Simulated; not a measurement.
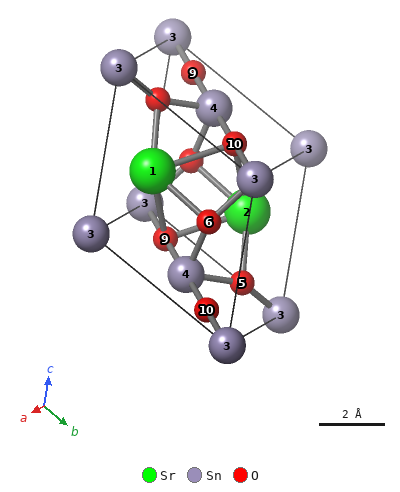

*The starting structure (ball-and-stick view of the cell of the calculation, seen slightly off an axis; atoms are numbered from 1 in the order of the input).*

Geometry relaxation of SrSnO₃ (part 1 of 2)

The run: geometry relaxation of SrSnO₃ (I4/mcm, 10 atoms in the cell). Method and program: DFT, RPBE, plane waves, PAW, no spin polarisation.

The structure derives from a Materials Project entry. Figures and captions count atoms from 1; the log counts them from 0 in places.

**Input**
```yaml
crystal:
  lattice:
    - [-2.7381824884, 2.7381824884, 4.0213329583]
    - [2.7381824884, -2.7381824884, 4.0213329583]
    - [2.7381824884, 2.7381824884, -4.0213329583]
  atoms:
    - { symbol: Sr, position: [0.75, 0.25, 0.5] }
    - { symbol: Sr, position: [0.25, 0.75, 0.5] }
    - { symbol: Sn, position: [0.0, 0.0, 0.0] }
    - { symbol: Sn, position: [0.5, 0.5, 0.0] }
    - { symbol: O, position: [0.3120026939, 0.8120026939, 0.1240053877] }
    - { symbol: O, position: [0.8120026939, 0.6879973061, 0.5] }
    - { symbol: O, position: [0.1879973061, 0.3120026939, 0.5] }
    - { symbol: O, position: [0.6879973061, 0.1879973061, 0.8759946123] }
    - { symbol: O, position: [0.25, 0.25, 0.0] }
    - { symbol: O, position: [0.75, 0.75, 0.0] }
kpoints:
  mp_grid: { grid: [8, 8, 8] }
hamiltonian:
  xc: rpbe
scf:
  occupations: { method: fermi_dirac, width: 0.005 }
output:
  forces: true
  eigenvalues: true
  stress: true
relax:
  adjacent_minimum: "off"
  f_tol: 0.01
  max_steps: 30
  cell: { stress_tol: 0.1, fix: [volume] }
```

Run on 2 threads of Arm Neoverse V1, 24 GiB of memory available, shared host.

Launch command:
```bash
dft run input.yaml --threads 2 --pin off --max-ram 5120MiB --backend cpu --events-out ev --progress --plain --runs-dir out
```

**Log**
```
Engine: dft, aarch64-unknown-linux-gnu
Pseudopotentials: kind: paw
Pseudopotential: Sr, paw, valence charge 10, recommended cutoff 420 eV (normal), Sr.paw
Pseudopotential: Sn, paw, valence charge 14, recommended cutoff 420 eV (normal), Sn.paw
Pseudopotential: O, paw, valence charge 6, recommended cutoff 420 eV (normal), O.paw
Functional definition: RPBE
  parameter kappa = 0.804
  parameter beta = 0.06672455060314922
  exchange = rpbe_x(kappa = kappa, mu = beta*pi^2/3)
  correlation = pbe_c(beta = beta)
Crystal: 10 atoms, lattice volume = 120.602 Å³
Basis set: ecut = 420 eV, 2357 PW (Γ), exchange–correlation on 80×80×80 points (8 copies of the dense FFT grid, shifted against one another)
Bands: 52, of which v1, the nominal top of the filled ones, is band 42 counted from 1 (41 counted from 0)
Symmetry: 16 space group operations
Space group: I4/mcm (ITA 140), of the structure as read, at distance tolerance 4.9e-5 Å
k-points: 59 of 512
Non-local potential: Sr, projectors of the file, l = 0: 3, l = 1: 2, l = 2: 2
Non-local potential: Sn, projectors of the file, l = 0: 2, l = 1: 2, l = 2: 2, l = 3: 2
Non-local potential: O, projectors of the file, l = 0: 2, l = 1: 2, l = 2: 1
PAW form: soft (Blöchl's): semilocal exchange-correlation on the pseudo side does not see the compensation charge
PAW frozen core: Sr, regenerated for the run's functional, and the local potential with it (the file was generated under x = pbe(κ = 0.804, μ = 0.2195149727645171), c = pbe(β = 0.06672455060314922))
PAW frozen core: Sn, regenerated for the run's functional, and the local potential with it (the file was generated under x = pbe(κ = 0.804, μ = 0.2195149727645171), c = pbe(β = 0.06672455060314922))
PAW frozen core: O, regenerated for the run's functional, and the local potential with it (the file was generated under x = pbe(κ = 0.804, μ = 0.2195149727645171), c = pbe(β = 0.06672455060314922))
PAW one-centre angular grid: Sr, 110 points (default); XC on 64 Gauss nodes
PAW one-centre angular grid: Sn, 590 points (default); XC on 64 Gauss nodes
PAW one-centre angular grid: O, 110 points (default); XC on 64 Gauss nodes
Initial density: superposition of atomic densities (neutral atoms: chi_scale 0, normalization atom), corrected by the library's trained network
Initial wavefunctions: pseudopotential atomic-orbital guess
Functional: x = rpbe, c = pbe(β = 0.06672455060314922)
SCF iter   1: F=—  HF=-22587.764875 eV  |F-HF|=—  |Δ(HF+E_count)|=         —  Δρ=4.35e-3  dr2=1.96e-2  ethr=1.77e-3  ⟨swp⟩=9.3  Hψ=16424  notcnv=0  defer=14
preconditioner: auto → Resta (q_TF=auto, 2.569 Å⁻¹)  ε∞=3.7  [insulator: Δε(μ)=3.049 eV  Ē_g=18.532 eV  σ=0.005 eV  W_gap=1.00  n_scr=26 (ndim 8)  ℏωp=30.2 eV  f_vac=0.000  D(μ)=0.00/eV (n_scr^D=0)  ε∞_Penn≈3.7]
SCF iter   2: F=—  HF=-22587.766250 eV  |F-HF|=—  |Δ(HF+E_count)|=   1.38e-3  Δρ=2.13e-3  dr2=2.21e-3  ethr=2.34e-5  ⟨swp⟩=3.1  Hψ=5572  notcnv=0  defer=279
SCF iter   3: F=—  HF=-22587.766906 eV  |F-HF|=—  |Δ(HF+E_count)|=   6.57e-4  Δρ=8.80e-4  dr2=7.23e-4  ethr=2.63e-6  ⟨swp⟩=2.7  Hψ=5252  notcnv=0  defer=279
SCF iter   4: F=—  HF=-22587.767121 eV  |F-HF|=—  |Δ(HF+E_count)|=   2.14e-4  Δρ=2.05e-4  dr2=4.54e-5  ethr=8.61e-7  ⟨swp⟩=2.1  Hψ=4137  notcnv=0  defer=279
SCF iter   5: F=—  HF=-22587.767166 eV  |F-HF|=—  |Δ(HF+E_count)|=   4.53e-5  Δρ=9.78e-5  dr2=9.87e-6  ethr=5.40e-8  ⟨swp⟩=2.1  Hψ=4784  notcnv=0  defer=279
SCF iter   6: F=—  HF=-22587.767173 eV  |F-HF|=—  |Δ(HF+E_count)|=   6.85e-6  Δρ=4.83e-5  dr2=2.56e-6  ethr=1.18e-8  ⟨swp⟩=2.0  Hψ=4493  notcnv=0  defer=279
SCF iter   7: F=—  HF=-22587.767174 eV  |F-HF|=—  |Δ(HF+E_count)|=   1.54e-6  Δρ=8.73e-6  dr2=1.16e-7  ethr=3.05e-9  ⟨swp⟩=2.0  Hψ=4550  notcnv=0  defer=279
SCF iter   8: F=-22587.767175 eV  HF=-22587.767175 eV  |F-HF|=3.35e-9  |Δ(HF+E_count)|=   1.29e-7  Δρ=1.43e-6  dr2=2.45e-9  ethr=1.19e-10  ⟨swp⟩=12.5  Hψ=16176  notcnv=0
SCF 1 converged in 8 iterations: F = -22587.767175 eV  dr2 = 2.45e-9
  greatest PAW one-centre occupation: 0.996 electrons in one spin orbital (limit 2), on the Sn atom at site 2 (counted from 0), in its partial waves of l = 2
relax step   1: F+E_penalty+E_count = -22587.76717458 eV  Δ(F+E_penalty+E_count) = +0.000e0 eV  max|allowed force component| = 4.986e-2 eV/Å  Δτ_max = 0.0000 Å  P = +28.312 GPa  Ω = 120.602 Å³  fix = [volume]  reactions: volume +28.312 GPa  (8 SCF iters, dr2 threshold 1.00e-7 eV, accepted)
Basis set: ecut = 420 eV, 2341 PW (Γ), exchange–correlation on 80×80×80 points (8 copies of the dense FFT grid, shifted against one another)
Initial density: handed on by an earlier stage of this run
Initial wavefunctions: those handed on with the density
iter 1 solved again at ethr=9.17e-7 eV; its pass at ethr=3.10e-3 eV (dr2=7.70e-4 eV) is discarded
SCF iter   1: F=—  HF=-22587.770009 eV  |F-HF|=—  |Δ(HF+E_count)|=         —  Δρ=1.18e-3  dr2=7.74e-4  ethr=9.17e-7  ⟨swp⟩=5.9  Hψ=14793  notcnv=0  defer=3
preconditioner: auto → Resta (q_TF=auto, 2.569 Å⁻¹)  ε∞=3.7  [insulator: Δε(μ)=3.044 eV  Ē_g=18.494 eV  σ=0.005 eV  W_gap=1.00  n_scr=26 (ndim 8)  ℏωp=30.2 eV  f_vac=0.000  D(μ)=0.00/eV (n_scr^D=0)  ε∞_Penn≈3.7]
SCF iter   2: F=—  HF=-22587.769947 eV  |F-HF|=—  |Δ(HF+E_count)|=   6.23e-5  Δρ=5.93e-4  dr2=2.14e-4  ethr=9.17e-7  ⟨swp⟩=3.4  Hψ=4907  notcnv=0  defer=5
SCF iter   3: F=—  HF=-22587.769952 eV  |F-HF|=—  |Δ(HF+E_count)|=   5.32e-6  Δρ=2.10e-4  dr2=4.02e-5  ethr=2.54e-7  ⟨swp⟩=2.1  Hψ=4199  notcnv=0  defer=4
SCF iter   4: F=—  HF=-22587.769950 eV  |F-HF|=—  |Δ(HF+E_count)|=   2.62e-6  Δρ=4.51e-5  dr2=1.01e-6  ethr=4.79e-8  ⟨swp⟩=2.2  Hψ=4417  notcnv=0  defer=4
SCF iter   5: F=—  HF=-22587.769951 eV  |F-HF|=—  |Δ(HF+E_count)|=   1.04e-6  Δρ=2.21e-5  dr2=4.16e-7  ethr=3.70e-10  ⟨swp⟩=10.3  Hψ=17092  notcnv=0
SCF iter   6: F=-22587.769951 eV  HF=-22587.769951 eV  |F-HF|=1.01e-8  |Δ(HF+E_count)|=   1.87e-8  Δρ=5.03e-6  dr2=2.04e-8  ethr=3.70e-10  ⟨swp⟩=5.2  Hψ=10911  notcnv=0
SCF 2 converged in 6 iterations: F = -22587.769951 eV  dr2 = 2.04e-8
relax step   2: F+E_penalty+E_count = -22587.76995066 eV  Δ(F+E_penalty+E_count) = -2.776e-3 eV  max|allowed force component| = 1.548e-2 eV/Å  Δτ_max = 0.0119 Å  P = +28.158 GPa  Ω = 120.602 Å³  energy of the carried Pulay correction = -7.911e-17 eV  fix = [volume]  reactions: volume +28.158 GPa  (6 SCF iters, dr2 threshold 3.11e-7 eV, accepted)
iter 1 solved again at ethr=2.74e-7 eV; its pass at ethr=3.10e-3 eV (dr2=2.30e-4 eV) is discarded
SCF iter   1: F=—  HF=-22587.770387 eV  |F-HF|=—  |Δ(HF+E_count)|=         —  Δρ=6.36e-4  dr2=2.21e-4  ethr=2.74e-7  ⟨swp⟩=5.3  Hψ=14577  notcnv=0  defer=1
preconditioner: auto → Resta (q_TF=auto, 2.569 Å⁻¹)  ε∞=3.7  [insulator: Δε(μ)=3.045 eV  Ē_g=18.493 eV  σ=0.005 eV  W_gap=1.00  n_scr=26 (ndim 8)  ℏωp=30.2 eV  f_vac=0.000  D(μ)=0.00/eV (n_scr^D=0)  ε∞_Penn≈3.7]
SCF iter   2: F=—  HF=-22587.770374 eV  |F-HF|=—  |Δ(HF+E_count)|=   1.30e-5  Δρ=3.17e-4  dr2=5.99e-5  ethr=2.63e-7  ⟨swp⟩=2.1  Hψ=4040  notcnv=0
SCF iter   3: F=—  HF=-22587.770372 eV  |F-HF|=—  |Δ(HF+E_count)|=   1.71e-6  Δρ=1.12e-4  dr2=1.15e-5  ethr=7.13e-8  ⟨swp⟩=2.7  Hψ=4650  notcnv=0
SCF iter   4: F=—  HF=-22587.770372 eV  |F-HF|=—  |Δ(HF+E_count)|=   9.08e-8  Δρ=2.35e-5  dr2=2.43e-7  ethr=1.36e-8  ⟨swp⟩=2.0  Hψ=4036  notcnv=0
SCF iter   5: F=-22587.770373 eV  HF=-22587.770373 eV  |F-HF|=4.17e-9  |Δ(HF+E_count)|=   3.35e-7  Δρ=4.62e-6  dr2=1.57e-8  ethr=1.28e-10  ⟨swp⟩=9.6  Hψ=16733  notcnv=0
SCF 3 converged in 5 iterations: F = -22587.770373 eV  dr2 = 1.57e-8
relax step   3: F+E_penalty+E_count = -22587.77037260 eV  Δ(F+E_penalty+E_count) = -4.219e-4 eV  max|allowed force component| = 2.107e-4 eV/Å  Δτ_max = 0.0063 Å  P = +28.072 GPa  Ω = 120.602 Å³  fix = [volume]  reactions: volume +28.072 GPa  (5 SCF iters, dr2 threshold 1.07e-7 eV, accepted)
Initial wavefunctions: pseudopotential atomic-orbital guess (no wavefunctions were taken with the density)
iter 1 solved again at ethr=7.10e-7 eV; its pass at ethr=3.10e-3 eV (dr2=5.96e-4 eV) is discarded
SCF iter   1: F=—  HF=-22587.770230 eV  |F-HF|=—  |Δ(HF+E_count)|=         —  Δρ=5.68e-5  dr2=1.71e-7  ethr=7.10e-7  ⟨swp⟩=5.2  Hψ=25606  notcnv=0
eigensolver tolerance schedule: the retry pair's looser diagonalisation over-reported the residual by 3476.14 of it (diagonalisation noise at 3.90 of the residual, at the tolerance the schedule requests for it); recorded, not acted on — ethr = c·dr2/N_el stays at c = 1.0e-1
preconditioner: auto → Resta (q_TF=auto, 2.569 Å⁻¹)  ε∞=3.7  [insulator: Δε(μ)=3.045 eV  Ē_g=18.496 eV  σ=0.005 eV  W_gap=1.00  n_scr=26 (ndim 8)  ℏωp=30.2 eV  f_vac=0.000  D(μ)=0.00/eV (n_scr^D=0)  ε∞_Penn≈3.7]
SCF iter   2: F=—  HF=-22587.770260 eV  |F-HF|=—  |Δ(HF+E_count)|=   3.07e-5  Δρ=2.89e-5  dr2=4.51e-8  ethr=2.04e-10  ⟨swp⟩=3.8  Hψ=8319  notcnv=0
SCF iter   3: F=—  HF=-22587.770271 eV  |F-HF|=—  |Δ(HF+E_count)|=   1.08e-5  Δρ=4.48e-6  dr2=1.10e-8  ethr=5.37e-11  ⟨swp⟩=2.0  Hψ=4847  notcnv=0
SCF iter   4: F=-22587.770271 eV  HF=-22587.770271 eV  |F-HF|=4.62e-10  |Δ(HF+E_count)|=   8.81e-8  Δρ=6.94e-7  dr2=2.99e-10  ethr=1.00e-12  ⟨swp⟩=4.1  Hψ=13622  notcnv=0
SCF 4 converged in 4 iterations: F = -22587.770271 eV  dr2 = 2.99e-10
relax step   4: F+E_penalty+E_count = -22587.77027130 eV  Δ(F+E_penalty+E_count) = +1.013e-4 eV  max|allowed force component| = 1.940e-4 eV/Å  Δτ_max = 0.0000 Å  P = +28.071 GPa  Ω = 120.602 Å³  fix = [volume]  reactions: volume +28.071 GPa  stress off target by 1.08e-3 GPa on what of the cell is left free  SCF on the basis re-selected at this cell (its energy is not comparable with the rows above)  (4 SCF iters)
```

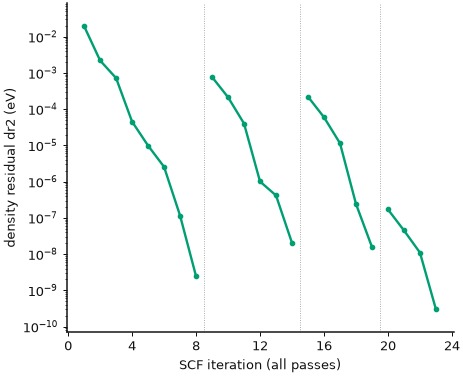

*Convergence of the self-consistent field: density residual dr2 against the SCF iteration. The dotted lines part the SCF passes of the relaxation: geometry steps, rejected trials and re-solves on a re-selected basis.*

The passes take 8, 6, 5 and 4 iterations.

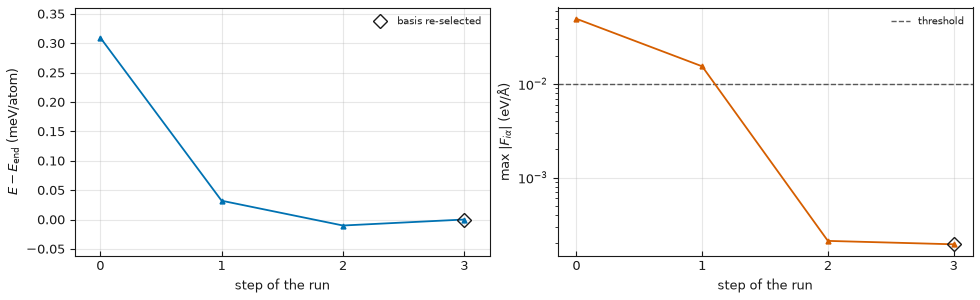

*Progress of the relaxation, step by step (the first geometry is step 0 here and step 1 in the log).*

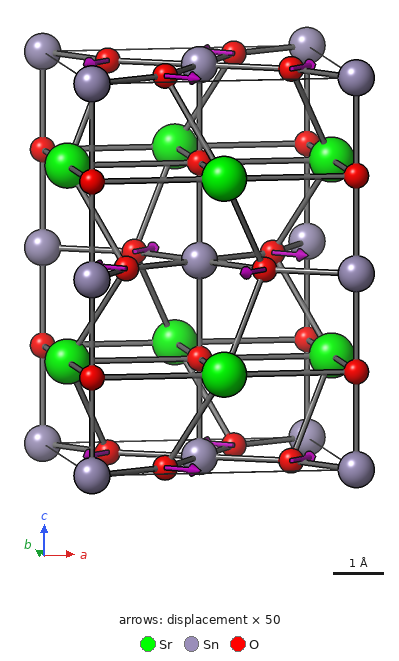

*The starting structure with the displacements (without the part carried along by the change of the cell) as pink arrows, magnified 50 times (ball-and-stick view of the cell 2 times as large as that of the calculation, set on its symmetry axes, seen slightly off an axis).*

The largest moves relative to the cell, 0.018 Å, are those of O5, O6, O7 and O8. Sn and Sr stay in place. The drawn cell changes at constant volume: a = b 5.476 → 5.468 Å (−0.2 %), c 8.043 → 8.069 Å (+0.3 %). Distances before and after: Sr1–O5 2.482 → 2.476 Å, Sn3–O10 2.011 → 2.017 Å, Sr1–O10 2.738 → 2.734 Å. The space group stays I4/mcm (No. 140). Over 2 geometry steps the energy falls by 0.3 meV per atom. The largest force component goes from 0.05 to 0.00019 eV/Å. Pressure: 28.31 GPa at the start and 28.07 GPa at the end. A last SCF at the same geometry on a re-selected plane-wave basis shifts the energy by +0.0 meV per atom. (Atoms are counted from 1 in the order of the input.)

Time and hardware: the run behind this (10 atoms in its input) took 57 s on 2 threads of Arm Neoverse V1. The machine was shared, and the program was a development build.
